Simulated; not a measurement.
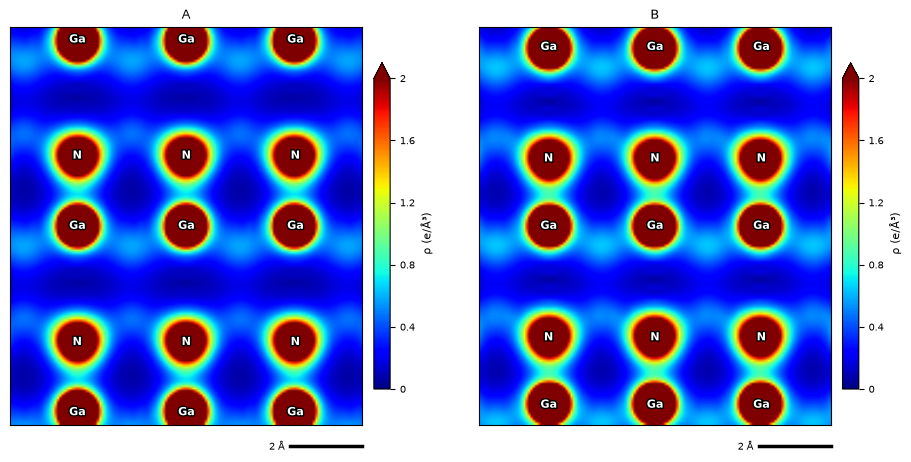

GaN. The valence electron density of two cells that differ in size and shape, on the (010) plane of each (indices in the axes of the calculation cell), at one length scale and on one colour scale; one has 9.4 and the other 10.3 Å³ an atom.

Computed with an electronic-structure code, DFT PBEsol, scalar-relativistic, plane waves, PAW.

Core electrons are frozen (PAW), and the valence fields are smoothed inside the atomic spheres.

The larger cell:

```
CELL_PARAMETERS angstrom
3.03390 0.00000 0.00000
-1.51695 2.62743 0.00000
0.00000 0.00000 5.18514
ATOMIC_POSITIONS crystal
Ga 0.33333 0.66667 0.99919
Ga 0.66667 0.33333 0.49919
N 0.33333 0.66667 0.37581
N 0.66667 0.33333 0.87581
```

The smaller cell: a = 2.960 Å, b = 2.960 Å, c = 4.978 Å, α = 90.00°, β = 90.00°, γ = 120.00°.

**Which panel shows the smaller cell, and what does the compression change?**

Panel B is the smaller cell, by 9 % in volume. From the larger cell to the smaller, one Ga–N contact goes from 1.95 to 1.87 Å, and the density at its midpoint from 0.75 to 0.89 e/Å³; the pressure goes from 23 to 53 GPa; the Kohn–Sham gap goes from 2.3 eV to 2.9 eV.

Cost: of two timed runs behind this (PBEsol single point; inputs of 4 atoms), the shorter needed 4.7 s of wall time and the longer 4.8 s, on one thread of Intel Xeon 6975P-C (Granite Rapids). The hosts were shared with other jobs. The program was a development build.
